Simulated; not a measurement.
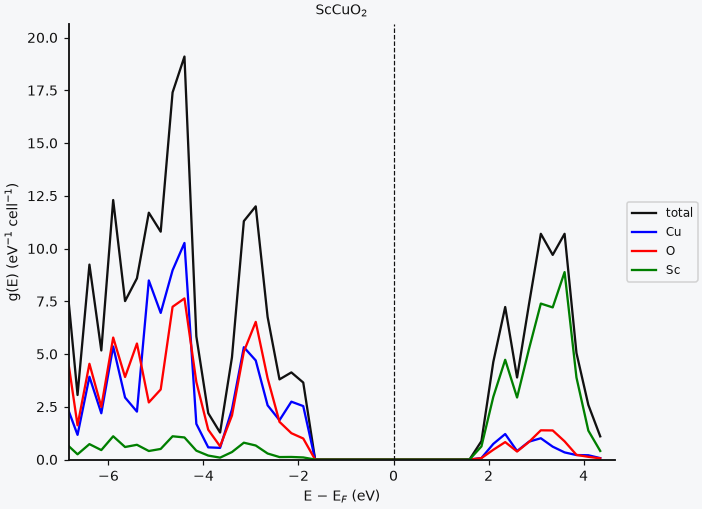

Density of states. Energies are counted from the Fermi level. The partial curves are projected on Löwdin-orthogonalised atomic shells.

System: ScCuO₂, space group R-3m (No. 166), 8 atoms in the cell.

```
Sc O Cu
1.0
     1.61563   -0.93279   11.44849
    -1.61563    0.93278    5.72424
     1.61563    2.79835    0.00000
Sc O Cu
2 4 2
Direct
  0.00000 0.50000 0.50000
  0.50000 0.50000 0.00000
  0.10520 0.10520 0.00000
  0.60520 0.10520 0.50000
  0.39480 0.89480 0.50000
  0.89480 0.89480 0.00000
  0.00000 0.00000 0.00000
  0.50000 0.00000 0.50000
```

Method: DFT with r2SCAN, PAW plane waves, Ueff = 6.75 eV on Cu d, no spin polarisation, 4×7×6 k mesh, 500 eV cutoff, Fermi-Dirac smearing of 0.1 eV.

Question: Is there a gap at the Fermi level, and how wide?

Answer: There is a gap; over the k points computed it is 3.49 eV.

Question: Where is the tallest peak in the window, and which states make it?

Answer: The tallest peak in the window is at −4.4 eV; by projected weight it is Cu (55 %) and O (40 %).

Question: What is the character of the states on either side of the gap?

Answer: By projected weight, the top eV of the valence band is Cu (55 %) and O (45 %); the bottom eV of the conduction band is Sc (75 %) and Cu (15 %).

The atoms aren't at rest in this cell (largest force 1.4 eV/Å), so the relaxed material can differ.

The run behind this (8 atoms in its input) took 2.1 min (wall time) on one thread of Arm Neoverse V2. Command: `dft run input.yaml --threads 1 --pin off --max-ram 2560MiB --backend cpu --events-out ev --progress --plain --runs-dir out`. The host was shared with other jobs. The program was a development build.
